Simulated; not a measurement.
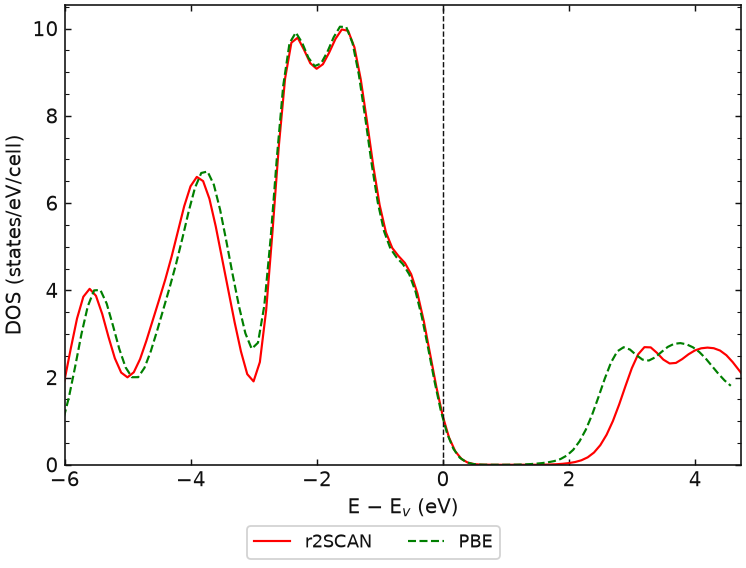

Total densities of states of CuI, space group C2/m (No. 12), 4 atoms in the primitive cell, relaxed with r2SCAN+rVV10, then under −5.15 % uniaxial y strain (a = 4.09 Å, b = 3.94 Å, c = 7.21 Å, α = 90.00°, β = 90.00°, γ = 121.33°), by two methods on the same cell. The DOS curves are built from the levels of the k mesh with Gaussians 0.55 eV wide, which also blur the band edges; ripples of that width can come from the mesh. Each is counted from its own valence-band top.

> How do the methods compare?

r2SCAN gives a gap of 1.99 eV and PBE gives a gap of 1.52 eV.

Settings. r2SCAN: built-in PAW set, no spin polarisation, no spin-orbit coupling, 12×12×4 k mesh, 500 eV cutoff, fixed occupations. PBE: built-in PAW set, no spin polarisation, no spin-orbit coupling, 12×12×4 k mesh, 420 eV cutoff, Fermi-Dirac smearing of 0.02 eV.

Gaps are the smallest over all k points computed. The cell is at 3 GPa in r2SCAN and 4 GPa in PBE. Spin-orbit coupling is left out, which matters for I. LDA, GGA and most meta-GGA functionals understate gaps. The usual form of CuI is zincblende. r2SCAN: the PAW data sets were made with another functional.

Wall-clock times with 4 atoms in the input: PBE single point, 12 s; r2SCAN single point, 28 s. They ran on 4 threads of Arm Neoverse V1. Launch command: `dft run input.yaml --threads 4 --pin off --max-ram 4608MiB --backend cpu --events-out ev --progress --plain --runs-dir out`. Each time covers all that its run computed. The hosts were shared with other jobs. The program was a development build.
